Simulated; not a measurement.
# Run report: H₂O, single-point calculation

- system: H₂O (molecule in a box, 3 atoms in the cell)
- method: DFT PBE+D3(BJ), scalar-relativistic, plane waves, PAW, no spin polarisation

The structure derives from an entry of the Crystallography Open Database. It belongs to a series of runs on one base structure; here: the molecular layer at its places in the relaxed adsorbed structure. Figures and captions count atoms from 1; the log counts them from 0 in places.

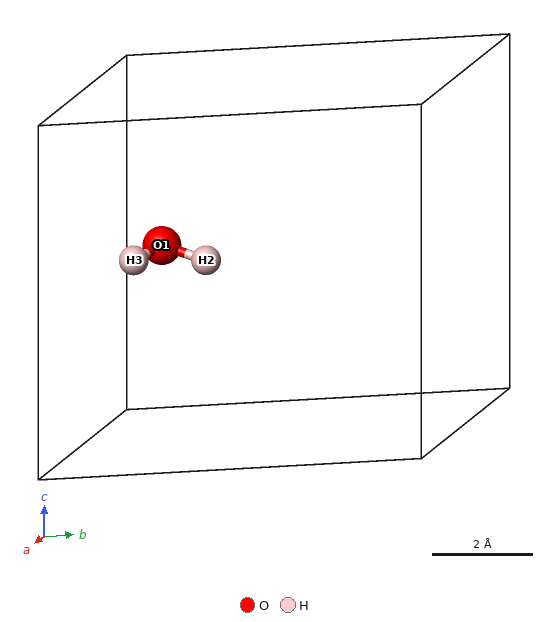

Figure 1. The structure (ball-and-stick view of the cell of the calculation, with the vacuum cut short, seen slightly off an axis; atoms are numbered from 1 in the order of the input). An atom can appear more than once, as a periodic image. Near neighbours in the periodic cell (some may lie outside the picture): O has 2 H at 0.97 Å; H has 1 O at 0.97 Å.

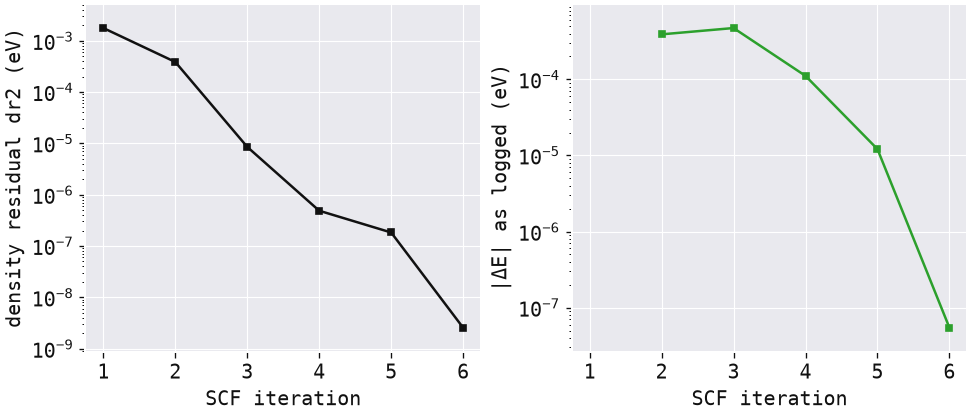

Figure 2. Convergence of the self-consistent field: density residual dr2 and size of the energy change against the SCF iteration. The residual falls at every step.

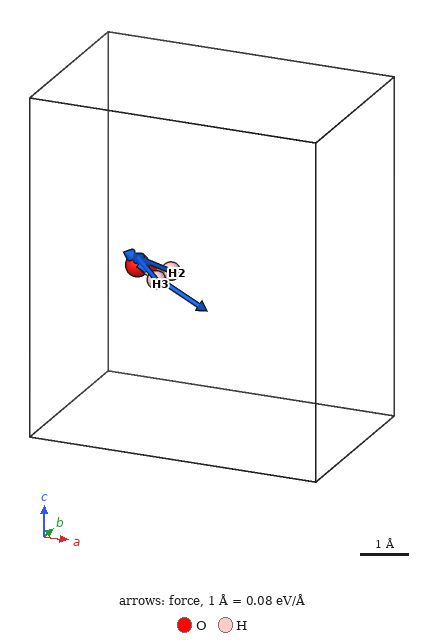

Figure 3. Forces on the atoms as blue arrows (ball-and-stick view of the cell of the calculation, with the vacuum cut short, seen slightly off an axis; atoms are numbered from 1 in the order of the input). The largest act on O1 (0.14 eV/Å); H2 (0.12 eV/Å); H3 (0.09 eV/Å). The geometry is not a stationary point of this energy.

The input that produced these results follows, with the program's output.

**The input**
```yaml
crystal:
  lattice:
    - [8.0727889083, 0.0, 0.0]
    - [-4.0363944542, 6.991240274, 0.0]
    - [0.0, 0.0, 23.996895056]
  atoms:
    - { symbol: O, position: [0.3305815874, 0.1684034998, 0.6681060147] }
    - { symbol: H, position: [0.4107335081, 0.3020788826, 0.6578992698] }
    - { symbol: H, position: [0.4118257507, 0.1134912023, 0.6613138434] }
basis:
  ecutwfc: 420
kpoints:
  mp_grid: { grid: [2, 2, 1] }
hamiltonian:
  xc: pbe
  dispersion: d3bj
scf:
  occupations: { method: gaussian, width: 0.05 }
output:
  forces: true
  eigenvalues: true
  write_density: true
  volumetric_format: npy
efield:
  axis: 3
  dipole_correction: true
  ramp_width: 0.04
```

Run as:
```bash
dft run input.yaml --threads 4 --pin off --max-ram 10240MiB --backend cpu --events-out ev --progress --plain --runs-dir out
```

**Log**
```
Engine: dft, x86_64-unknown-linux-gnu
Pseudopotentials: kind: paw
Pseudopotential: O, paw, valence charge 6, recommended cutoff 420 eV (normal), O.paw
Pseudopotential: H, paw, valence charge 1, recommended cutoff 420 eV (normal), H.paw
Functional definition: PBE
  parameter kappa = 0.804
  parameter beta = 0.06672455060314922
  exchange = pbe_x(kappa = kappa, mu = beta*pi^2/3)
  correlation = pbe_c(beta = beta)
Crystal: 3 atoms, lattice volume = 1354.356 Å³
Basis set: ecut = 420 eV, 26571 PW (Γ), exchange–correlation on 108×108×324 points (8 copies of the dense FFT grid, shifted against one another)
Bands: 8, of which v1, the nominal top of the filled ones, is band 4 counted from 1 (3 counted from 0)
Symmetry: 1 space group operations
Space group: P1 (ITA 1), of the structure as read, at distance tolerance 1.1e-4 Å
k-points: 4
Non-local potential: O, projectors of the file, l = 0: 2, l = 1: 2, l = 2: 1
Non-local potential: H, projectors of the file, l = 0: 2, l = 1: 1
PAW form: soft (Blöchl's): semilocal exchange-correlation on the pseudo side does not see the compensation charge
PAW one-centre angular grid: O, 110 points (default); XC on 64 Gauss nodes
PAW one-centre angular grid: H, 110 points (default); XC on 64 Gauss nodes
Initial density: superposition of atomic densities (neutral atoms: chi_scale 0, normalization atom), corrected by the library's trained network
Initial wavefunctions: pseudopotential atomic-orbital guess
Functional: x = pbe(κ = 0.804, μ = 0.2195149727645171), c = pbe(β = 0.06672455060314922)
SCF iter   1: F=—  HF=-599.235905 eV  |F-HF|=—  |Δ(HF+E_count)|=         —  Δρ=3.10e-4  dr2=1.77e-3  ethr=1.77e-3  p=-0.116 e·Å  D=-1.55e-2 V/Å  ΔV_dip=0.37 eV  dr2_dipole=2.76e-6  V_vac-E_F(+/−)=4.55/4.17 eV  ⟨swp⟩=8.8  Hψ=336  notcnv=0
efield: sawtooth ramp at fractional position 0.1430 (placed from the atoms, in the widest stretch of the axis that holds none; the zero of the levels goes with the place), width 0.0400; the density the first Hamiltonian is built on has a dipole p = -0.116 e·Å; the dipole correction subtracts the counter field D = -1.55e-2 V/Å, which shifts the + side's vacuum level by +0.37 eV against the − side's; the planar-averaged density in the ramp window peaks in size at 3.2e-7 e/Å³
preconditioner: auto → Resta (q_TF=auto, 1.160 Å⁻¹)  ε∞=1.1  [insulator: Δε(μ)=6.002 eV  Ē_g=9.967 eV  σ=0.050 eV  W_gap=1.00  n_scr=38 (ndim 8)  ℏωp=2.5 eV  f_vac=0.926  D(μ)=0.00/eV (n_scr^D=0)  ε∞_Penn≈1.1  vacuum switching on, ρ_ref=7.2e-3 e/Å³]
SCF iter   2: F=—  HF=-599.235514 eV  |F-HF|=—  |Δ(HF+E_count)|=   3.90e-4  Δρ=1.35e-4  dr2=3.86e-4  ethr=2.21e-5  p=-0.120 e·Å  D=-1.60e-2 V/Å  ΔV_dip=0.38 eV  dr2_dipole=1.38e-6  V_vac-E_F(+/−)=4.51/4.13 eV  ⟨swp⟩=2.0  Hψ=85  notcnv=0
SCF iter   3: F=—  HF=-599.235987 eV  |F-HF|=—  |Δ(HF+E_count)|=   4.72e-4  Δρ=2.84e-5  dr2=8.53e-6  ethr=4.83e-6  p=-0.123 e·Å  D=-1.65e-2 V/Å  ΔV_dip=0.40 eV  dr2_dipole=1.43e-8  V_vac-E_F(+/−)=4.49/4.09 eV  ⟨swp⟩=2.0  Hψ=54  notcnv=0
SCF iter   4: F=—  HF=-599.236097 eV  |F-HF|=—  |Δ(HF+E_count)|=   1.11e-4  Δρ=1.00e-5  dr2=4.86e-7  ethr=1.07e-7  p=-0.124 e·Å  D=-1.65e-2 V/Å  ΔV_dip=0.40 eV  dr2_dipole=1.03e-10  V_vac-E_F(+/−)=4.48/4.08 eV  ⟨swp⟩=2.0  Hψ=57  notcnv=0
SCF iter   5: F=—  HF=-599.236109 eV  |F-HF|=—  |Δ(HF+E_count)|=   1.21e-5  Δρ=3.82e-6  dr2=1.83e-7  ethr=6.07e-9  p=-0.124 e·Å  D=-1.65e-2 V/Å  ΔV_dip=0.40 eV  dr2_dipole=1.32e-10  V_vac-E_F(+/−)=4.48/4.09 eV  ⟨swp⟩=2.0  Hψ=62  notcnv=0
SCF iter   6: F=-599.236109 eV  HF=-599.236109 eV  |F-HF|=1.24e-9  |Δ(HF+E_count)|=   5.45e-8  Δρ=7.58e-7  dr2=2.55e-9  ethr=1.25e-9  p=-0.124 e·Å  D=-1.65e-2 V/Å  ΔV_dip=0.40 eV  dr2_dipole=7.26e-13  V_vac-E_F(+/−)=4.48/4.09 eV  ⟨swp⟩=13.0  Hψ=246  notcnv=0
SCF 1 converged in 6 iterations: F = -599.236109 eV  dr2 = 2.55e-9
  greatest PAW one-centre occupation: 0.869 electrons in one spin orbital (limit 2), on the O atom at site 0 (counted from 0), in its partial waves of l = 0
SCF converged after 6 iterations
Free energy (F): -599.236109 eV
Harris-Foulkes:  -599.236109 eV  (|F-HF|=1.24e-9)
Internal energy: -599.236109 eV  (E = F + TS)
E sigma→0 (E₀):  -599.236109 eV
Fermi energy:    -4.176980 eV
Dipole field:    D = -0.016526 V/Å  (p = -0.123695 e·Å, saw-weighted, corrected)
Work function:   Φ+ = 4.4836 eV   Φ− = 4.0870 eV
Levels:          The Fermi level and band energies are counted from a zero that moves with the ramp; work functions are not
--- Per-component energies (eV) ---
  E_band       = -109.380716
  E_kinetic    = 202.012527
  E_local      = -1301.310448  (includes V_loc(G=0)·N_el)
  E_nonlocal   = 51.609200
  E_hartree    = 545.760083
  E_xc         = -90.539151
  E_vxc        = -115.629404  (∫ρ·V_xc dr)
  E_paw        = -159.601398  (= ΣΔE_a)
  E_vpaw       = -37.594173  (= ΣTr[D̂ρ^β])
  E_aug_tail   = -0.000060  (compensation charges beyond the density's cutoff)
  E_efield     = 0.001022  (sawtooth field / dipole correction)
  E_vefield    = 0.011494  (∫n·V_field dr)
  E_ewald      = 152.842258
  E_disp       = -0.010142  (pairwise vdW)
  E_smearing   = -0.000000  (= −TS)
  E_closure    = -0.000000  (closes the sum)
  Σ components = -599.236109   (vs F -599.236109, Δ=0.00e0)
--- Forces (eV/Å), atoms counted from 1 ---
  atom   1  O      0.09367434     0.07357336    -0.07875819
  atom   2  H     -0.01497888    -0.10492681     0.04542877
  atom   3  H     -0.07870066     0.03135855     0.03333431
  max |Σ_I F_I| component: 5.21e-6 eV/Å
--- Band table (eV) ---
  k-point 0: bands = ["-25.2169", "-12.9856", "-9.3099", "-7.1779", "-1.1767", "0.0311", "0.2629", "0.7741"]
  k-point 1: bands = ["-25.2169", "-12.9856", "-9.3100", "-7.1778", "-0.7894", "0.1210", "0.7617", "0.8340"]
  k-point 2: bands = ["-25.2169", "-12.9856", "-9.3102", "-7.1779", "-0.8618", "0.3768", "0.7579", "0.8665"]
  k-point 3: bands = ["-25.2169", "-12.9856", "-9.3100", "-7.1778", "-0.7885", "0.1197", "0.7623", "0.8338"]
```

**Summary**

- outcome: converged
- electrons treated: 8
- free energy: −599.2361 eV
- Fermi energy: −4.177 eV
- gap on the k-point mesh: 6.00 eV
- largest force (length of the vector): 0.143 eV/Å
- hardware: 4 threads of Intel Xeon @ 2.50GHz (Skylake/Cascade Lake), 32 GiB of memory available, shared host
- wall time: 2.1 s (CPU time 7.5 s)
- peak memory: 1 GiB
